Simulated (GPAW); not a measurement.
# Sb (Pm-3m) in GPAW: equation of state

Aim: energy against volume of Sb in PBEsol, for its equilibrium volume and stiffness.

All numbers are computed with GPAW 26.7.0; they aren't measurements. Logs are shortened: lines on timing, memory, paths and dates and some standing lists are left out, and cuts for length are marked. The log counts tension as positive stress, the text compression.

## Step 1: Starting point

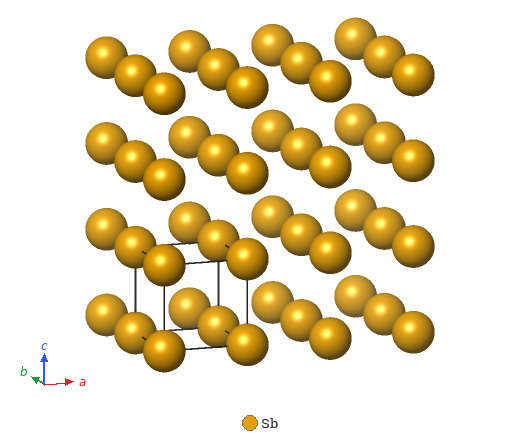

The structure, seen slightly off an axis (antimony amber).

This isn't the form of Sb at room conditions, which is rhombohedral.

## Step 2: Equation of state, PBEsol

The input, run.py:

```python
from ase import Atoms
from ase.eos import EquationOfState
from ase.io import Trajectory
from ase.units import GPa
from gpaw import GPAW, PW, setup_paths

setup_paths.insert(0, '.')

atoms = Atoms(['Sb'],
              cell=[[3.16, 0.0, 0.0],
                    [0.0, 3.16, 0.0],
                    [0.0, 0.0, 3.16]],
              scaled_positions=[[0.0, 0.0, 0.0]],
              pbc=True)

traj = Trajectory('eos.traj', 'w')
volumes, energies = [], []
for x in [0.94, 0.96, 0.98, 1.0, 1.02, 1.04, 1.06]:
    a = atoms.copy()
    a.set_cell(atoms.cell * x**(1 / 3), scale_atoms=True)
    calc = GPAW(mode=PW(600),
                xc='PBEsol',
                kpts={'size': (8, 8, 8), 'gamma': True},
                occupations={'name': 'fermi-dirac', 'width': 0.05},
                nbands=15,
                convergence={'density': 1e-05, 'energy': 1e-05},
                maxiter=150,
                txt=f'eos-{x:.2f}.txt')
    a.calc = calc
    energies.append(a.get_potential_energy(force_consistent=True))
    volumes.append(a.get_volume())
    p = -a.get_stress()[:3].mean() / GPa
    calc.write(f'eos-{x:.2f}.gpw')
    traj.write(a)
    print(f'{x:.2f} {volumes[-1]:10.4f} A^3 {energies[-1]:14.6f} eV {p:9.3f} GPa', flush=True)

v0, e0, B = EquationOfState(volumes, energies, eos='birchmurnaghan').fit()
print(f'V0 = {v0:.4f} A^3, E0 = {e0:.6f} eV, B0 = {B / GPa:.2f} GPa')
```

Potentials or basis: PAW data sets generated in the run's folder for this functional, pw.

On the command line:

```bash
$ gpaw-setup -f PBEsol Sb
$ OMP_NUM_THREADS=1 python run.py
```

What it wrote:

```text
__  _  _
 | _ |_)|_||  |
 |__||  | ||/\| - 26.7.0

Input parameters:
  mode=PW(ecut=600.0),
  convergence={'density': 1e-05, 'energy': 1e-05},
  kpts=MonkhorstPack(size=(8, 8, 8), gamma=True),
  maxiter=150,
  nbands=15,
  occupations=Occupations(name='fermi-dirac', width=0.05),
  xc=XC(name='PBEsol')

Diagonalizing LCAO Hamiltonian
Converting LCAO to pw mode
   .-------.
  /|       |
 * |       |
 | |       |
 | .-------.
 |/       /
 Sb------*

Atoms  # Å, Bohr magnetons
|   | symbol |        x |        y |        z |    initial magnetic moments |
|---|--------|----------|----------|----------|-----------------------------|
| 0 |     Sb | 0.000000 | 0.000000 | 0.000000 | ( 0.0000,  0.0000,  0.0000) |

Unit cell  # Å
| periodic |        x |        y |        z |  lengths |    angles |
|----------|----------|----------|----------|----------|-----------|
|      yes | 3.095492 | 0.000000 | 0.000000 | 3.095492 | 90.000000 |
|      yes | 0.000000 | 3.095492 | 0.000000 | 3.095492 | 90.000000 |
|      yes | 0.000000 | 0.000000 | 3.095492 | 3.095492 | 90.000000 |

Number of symmetries: 48
Symmetry operations  # r_c * U_cc + t_c -> r_c
|    | kind |            matrix            |
|----|------|------------------------------|
|  0 |  E   |  1, 0, 0,  0, 1, 0,  0, 0, 1 |
|  1 |  σ   |  1, 0, 0,  0, 1, 0,  0, 0,-1 |
|  2 |  σ   |  1, 0, 0,  0, 0, 1,  0, 1, 0 |
|  3 |  C4  |  1, 0, 0,  0, 0, 1,  0,-1, 0 |
|  4 |  C4  |  1, 0, 0,  0, 0,-1,  0, 1, 0 |
|  5 |  σ   |  1, 0, 0,  0, 0,-1,  0,-1, 0 |
|  6 |  σ   |  1, 0, 0,  0,-1, 0,  0, 0, 1 |
|  7 |  C2  |  1, 0, 0,  0,-1, 0,  0, 0,-1 |
|  8 |  σ   |  0, 1, 0,  1, 0, 0,  0, 0, 1 |
|  9 |  C2  |  0, 1, 0,  1, 0, 0,  0, 0,-1 |
| 10 |  C3  |  0, 1, 0,  0, 0, 1,  1, 0, 0 |
| 11 |  S6  |  0, 1, 0,  0, 0, 1, -1, 0, 0 |
| 12 |  S6  |  0, 1, 0,  0, 0,-1,  1, 0, 0 |
| 13 |  C3  |  0, 1, 0,  0, 0,-1, -1, 0, 0 |
| 14 |  C4  |  0, 1, 0, -1, 0, 0,  0, 0, 1 |
| 15 |  S4  |  0, 1, 0, -1, 0, 0,  0, 0,-1 |
| 16 |  C3  |  0, 0, 1,  1, 0, 0,  0, 1, 0 |
| 17 |  S6  |  0, 0, 1,  1, 0, 0,  0,-1, 0 |
| 18 |  σ   |  0, 0, 1,  0, 1, 0,  1, 0, 0 |
| 19 |  C4  |  0, 0, 1,  0, 1, 0, -1, 0, 0 |
| 20 |  C2  |  0, 0, 1,  0,-1, 0,  1, 0, 0 |
| 21 |  S4  |  0, 0, 1,  0,-1, 0, -1, 0, 0 |
| 22 |  S6  |  0, 0, 1, -1, 0, 0,  0, 1, 0 |
| 23 |  C3  |  0, 0, 1, -1, 0, 0,  0,-1, 0 |
| 24 |  S6  |  0, 0,-1,  1, 0, 0,  0, 1, 0 |
| 25 |  C3  |  0, 0,-1,  1, 0, 0,  0,-1, 0 |
| 26 |  C4  |  0, 0,-1,  0, 1, 0,  1, 0, 0 |
| 27 |  σ   |  0, 0,-1,  0, 1, 0, -1, 0, 0 |
| 28 |  S4  |  0, 0,-1,  0,-1, 0,  1, 0, 0 |
| 29 |  C2  |  0, 0,-1,  0,-1, 0, -1, 0, 0 |
| 30 |  C3  |  0, 0,-1, -1, 0, 0,  0, 1, 0 |
| 31 |  S6  |  0, 0,-1, -1, 0, 0,  0,-1, 0 |
| 32 |  C4  |  0,-1, 0,  1, 0, 0,  0, 0, 1 |
| 33 |  S4  |  0,-1, 0,  1, 0, 0,  0, 0,-1 |
| 34 |  S6  |  0,-1, 0,  0, 0, 1,  1, 0, 0 |
| 35 |  C3  |  0,-1, 0,  0, 0, 1, -1, 0, 0 |
| 36 |  C3  |  0,-1, 0,  0, 0,-1,  1, 0, 0 |
| 37 |  S6  |  0,-1, 0,  0, 0,-1, -1, 0, 0 |
| 38 |  σ   |  0,-1, 0, -1, 0, 0,  0, 0, 1 |
| 39 |  C2  |  0,-1, 0, -1, 0, 0,  0, 0,-1 |
| 40 |  σ   | -1, 0, 0,  0, 1, 0,  0, 0, 1 |
| 41 |  C2  | -1, 0, 0,  0, 1, 0,  0, 0,-1 |
| 42 |  C2  | -1, 0, 0,  0, 0, 1,  0, 1, 0 |
| 43 |  S4  | -1, 0, 0,  0, 0, 1,  0,-1, 0 |
| 44 |  S4  | -1, 0, 0,  0, 0,-1,  0, 1, 0 |
| 45 |  C2  | -1, 0, 0,  0, 0,-1,  0,-1, 0 |
| 46 |  C2  | -1, 0, 0,  0,-1, 0,  0, 0, 1 |
| 47 |  i   | -1, 0, 0,  0,-1, 0,  0, 0,-1 |

BZ-sampling:
  Number of BZ points: 512
  Number of IBZ points: 35

  Monkhorst-Pack size: [8, 8, 8]
  Monkhorst-Pack shift: [0.0625, 0.0625, 0.0625]

K-points  # in reciprocal-cell coordinates
|     |                                coordinates |     weight |
|-----|--------------------------------------------|------------|
|   0 | (  0.00000000,   0.00000000,   0.00000000) | 0.00195312 |
|   1 | (  0.12500000,   0.00000000,   0.00000000) | 0.01171875 |
|   2 | (  0.12500000,   0.12500000,   0.00000000) | 0.02343750 |
|   3 | (  0.12500000,   0.12500000,   0.12500000) | 0.01562500 |
|   4 | (  0.25000000,   0.00000000,   0.00000000) | 0.01171875 |
|   5 | (  0.25000000,   0.12500000,   0.00000000) | 0.04687500 |
|   6 | (  0.25000000,   0.12500000,   0.12500000) | 0.04687500 |
|   7 | (  0.25000000,   0.25000000,   0.00000000) | 0.02343750 |
|   8 | (  0.25000000,   0.25000000,   0.12500000) | 0.04687500 |
|   9 | (  0.25000000,   0.25000000,   0.25000000) | 0.01562500 |
| ... |                                            |            |
|  34 | (  0.50000000,   0.50000000,   0.50000000) | 0.00195312 |

Plane wave coefficients: 1021
Cutoff: 600.0 eV

Spin-components: 1 (collinear spins)
Bands:           15
Projectors:      6
Spin-degeneracy: 2
Datatype:        complex128

Parallelization:
  kpt:    1
  domain: 1
  band:   1

Density:
  Valence electrons: 15.0
  Components: 1
  Grid points: [18 18 18]
  Charge: 0.0  # |e|

Potential:
  Grid points: [18 18 18]

species:
  Sb:
    name:    Antimony
    Z:       51.0
    valence: 15
    core:    36
    charge:  0.0  # [|e|]
    compensation charges:
      type: gauss
      rc: 0.36  # [Å]
      lmax: 2
    cutoffs:
      filter: 2.23  # [Å]
      core: 2.23  # [Å]
    projectors
    | kind |    occ | energy [eV] | rcut [Å] |
    |------|--------|-------------|----------|
    |   5s |  2.000 |     -12.861 |    1.154 |
    |   5p |  3.000 |      -4.846 |    1.233 |
    |   4d | 10.000 |     -33.456 |    1.196 |
    |    s |        |      14.351 |    1.154 |
    |    p |        |      22.365 |    1.233 |
    |    d |        |      -6.245 |    1.196 |

    Using partial waves for Sb as LCAO basis

Reference energy: -176204.783462  # eV

eigensolver:
  PPCG
  Converge bands: occupied
  niter=2

density mixing:
  MSR1-Mixer
  Pratt-step length: 0.05
  Maximum mixing coefficient: 0.75
  Old densities: 10
  SVD Regularization: 0.005
  Good broyden scale: 1.0
  Trust region scale: 1.0
  Backstep threshold: 4.0
  History deletion threshold: 6.0
  Fourier metric: weight=20.0, sigma=0.015

occupation numbers:
  Fermi-Dirac:
    width: 0.0500  # eV

poisson solver:
  ecut: 4800.0  # eV

xc functional:
  name: PBEsol with 2 nearest neighbor stencil

convergence criteria:
[... 6 lines left out ...]
|iter     | |      energy | eigst |  dens |
|---------|-|-------------|-------|-------|
|iter:   1| |   -4.787407 | +0.18 |       |
|iter:   2| |   -4.789429 | -2.07 | -1.78 |
|iter:   3| |   -4.786729 | -2.94 | -1.80 |
|iter:   4| |   -4.787012 | -3.78 | -2.31 |
|iter:   5| |   -4.787055 | -5.07 | -3.07 |
|iter:   6| |   -4.787061c| -6.51 | -3.69 |
|iter:   7| |   -4.787061c| -7.64c| -4.40 |
|iter:   8| |   -4.787061c| -8.14c| -5.04c|

Converged in 8 steps
Energy contributions relative to reference atoms: (reference = -176204.783462)

Energy contributions:
  Kinetic:          -1.535060
  Coulomb:           0.707693
  Zero:              0.167337
  External:          0.000000
  Xc:               -4.123425
  Entropy:          -0.007214
  Spinorbit:         0.000000
  ----------------------------
  Free energy:      -4.790668
  Extrapolated:     -4.787061

dipole moment: (-11.212319, -11.212319, -11.212319)  # |e|*Ang

Fermi level: 6.633
Eigenvalues  # (at kpt = [0.000, 0.000, 0.000])
| band index |      eig [eV] | occ [0-2] |
|------------|---------------|-----------|
|          0 |       -22.428 |     2.000 |
|          1 |       -22.428 |     2.000 |
|          2 |       -22.248 |     2.000 |
|          3 |       -22.248 |     2.000 |
|          4 |       -22.248 |     2.000 |
|          5 |        -5.730 |     2.000 |
|          6 |         9.961 |     0.000 |
|          7 |         9.961 |     0.000 |
|          8 |         9.961 |     0.000 |
|          9 |        13.842 |     0.000 |
|         10 |        13.842 |     0.000 |
|         11 |        14.870 |     0.000 |
|         12 |        27.540 |     0.000 |
|         13 |        27.633 |     0.000 |
|         14 |        27.662 |     0.000 |

No gap
No difference between direct/indirect transitions

Stress tensor  # eV/Ang^3
|        x |        y |        z |
|----------|----------|----------|
| 0.011941 | 0.000000 | 0.000000 |
| 0.000000 | 0.011941 | 0.000000 |
| 0.000000 | 0.000000 | 0.011941 |

# Writing to eos-0.94.gpw (mode='')
```

It took 58 s on 1 thread of Arm Neoverse V1, shared host; peak memory 0.2 GiB.

What came out:

```
Equilibrium volume : 28.76 Å³/atom (rough: see the caveat)
Bulk modulus       : 66 GPa (rough)
```

Energy against volume, from the lowest point:
| volume (Å³/atom) | energy (meV/atom) |
| --- | --- |
| 29.661 | 0.00 |
| 30.292 | 9.70 |
| 30.923 | 23.57 |
| 31.554 | 41.12 |
| 32.186 | 61.92 |
| 32.817 | 85.61 |
| 33.448 | 111.75 |

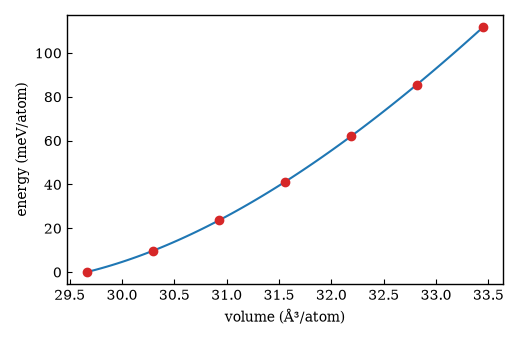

E(V) and its fit.

Caveat: the minimum lies outside the volumes run. Spin-orbit coupling is left out, which matters for the levels of Sb.
